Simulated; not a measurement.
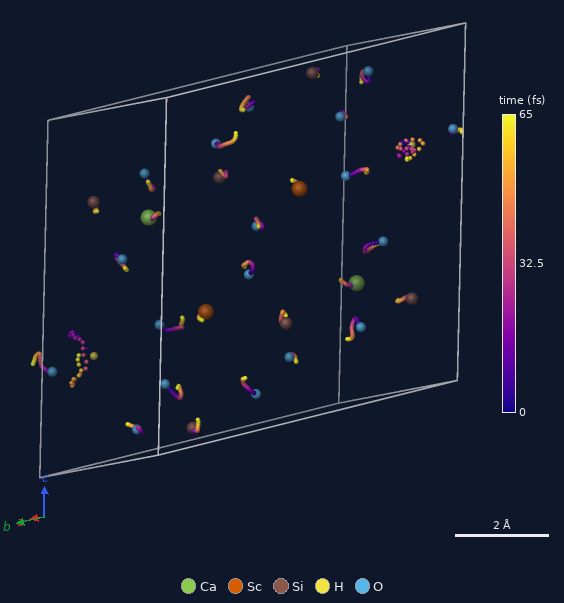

Molecular dynamics of a 30-atom cell of CaScSi$_{3}$HO$_{9}$ (set up in P-1), 65 fs long. Dots mark each atom's position at evenly spaced times, coloured by time; spheres stand at the starting positions. Seen from a free direction in the simulation cell.

Computed with an electronic-structure code, DFT LDA, scalar-relativistic, plane waves, PAW. Settings: plane-wave cutoff 420 eV; k-point mesh 2 × 2 × 2; Fermi-Dirac smearing 0.05 eV; low-accuracy preset; constant energy (NVE); velocities drawn for 2400 K; time step 0.5 fs.

The input:
```yaml
accuracy: low
crystal:
  lattice:
    - [7.003926, 0.0, 0.0]
    - [-0.23352, 7.279608, 0.0]
    - [-0.486813, -1.943806, 7.474159]
  atoms:
    - { symbol: Ca, position: [0.343375, 0.914555, 0.668491] }
    - { symbol: Ca, position: [0.656625, 0.085445, 0.331509] }
    - { symbol: Sc, position: [0.35116, 0.406447, 0.643041] }
    - { symbol: Sc, position: [0.64884, 0.593553, 0.356959] }
    - { symbol: Si, position: [0.175608, 0.089962, 0.258825] }
    - { symbol: Si, position: [0.824392, 0.910038, 0.741175] }
    - { symbol: Si, position: [0.14336, 0.523714, 0.278381] }
    - { symbol: Si, position: [0.85664, 0.476286, 0.721619] }
    - { symbol: Si, position: [0.366293, 0.740163, 0.045521] }
    - { symbol: Si, position: [0.633707, 0.259837, 0.954479] }
    - { symbol: H, position: [0.970647, 0.839025, 0.305132] }
    - { symbol: H, position: [0.029353, 0.160975, 0.694868] }
    - { symbol: O, position: [0.666176, 0.872141, 0.563343] }
    - { symbol: O, position: [0.333824, 0.127859, 0.436657] }
    - { symbol: O, position: [0.671938, 0.420493, 0.561813] }
    - { symbol: O, position: [0.328062, 0.579507, 0.438187] }
    - { symbol: O, position: [0.438834, 0.240025, 0.815853] }
    - { symbol: O, position: [0.561166, 0.759975, 0.184147] }
    - { symbol: O, position: [0.972569, 0.976847, 0.289984] }
    - { symbol: O, position: [0.027431, 0.023153, 0.710016] }
    - { symbol: O, position: [0.946128, 0.630652, 0.347419] }
    - { symbol: O, position: [0.053872, 0.369348, 0.652581] }
    - { symbol: O, position: [0.394767, 0.673709, 0.828331] }
    - { symbol: O, position: [0.605233, 0.326291, 0.171669] }
    - { symbol: O, position: [0.10167, 0.288476, 0.215572] }
    - { symbol: O, position: [0.89833, 0.711524, 0.784428] }
    - { symbol: O, position: [0.204562, 0.594771, 0.099367] }
    - { symbol: O, position: [0.795438, 0.405229, 0.900633] }
    - { symbol: O, position: [0.280995, 0.961814, 0.081481] }
    - { symbol: O, position: [0.719005, 0.038186, 0.918519] }
basis:
  ecutwfc: 420.0
kpoints:
  mp_grid: { grid: [2, 2, 2] }
hamiltonian:
  xc: lda
scf:
  occupations: { method: fermi_dirac, width: 0.05 }
  lower_state_search: "off"
md:
  timestep: 0.5
  n_steps: 130
  ensemble: nve
  temperature: 2400.0
  initial_velocities: maxwell_boltzmann
  seed: 736333
```

Launched with:
```bash
dft run input.yaml --threads 2 --pin off --max-ram 5120MiB --backend cpu --events-out ev --progress --plain --runs-dir out
```

Q: Describe the motion.

A: In the second half of the run the atoms are, in the root-mean-square, this far from where they began (common drift taken out): H 0.42 Å, O 0.37 Å, Ca 0.28 Å, Sc 0.26 Å, Si 0.20 Å. The run lasts only 65 fs, too short to tell vibration from diffusion. Bond changes: one H–O bond forms at about 17 fs. The mean temperature in the second half is 1170 K (standard deviation 85 K). The potential energy in the second half lies on average 154 meV per atom above the first frame. The total energy stays between 0 and 0.28 meV per atom of its start. A straight-line fit has a slope that amounts to +0.02 meV per atom over 65 fs (under 0.1 % of the mean kinetic energy), its mean offset in the second half is under 0.1 %, and the ripple about the line is 0.1 % of the kinetic energy's fluctuation. With a drift under 2 % and a ripple under 7 %, the integration is accurate.

Limits of the set-up: the program's low-accuracy preset was used.

Cost: the LDA dynamics run behind this (30 atoms in its input) took 15 min of wall time on 2 threads of Arm Neoverse V2, with a peak memory of 1.1 GiB. The host was shared, and the program was a development build.
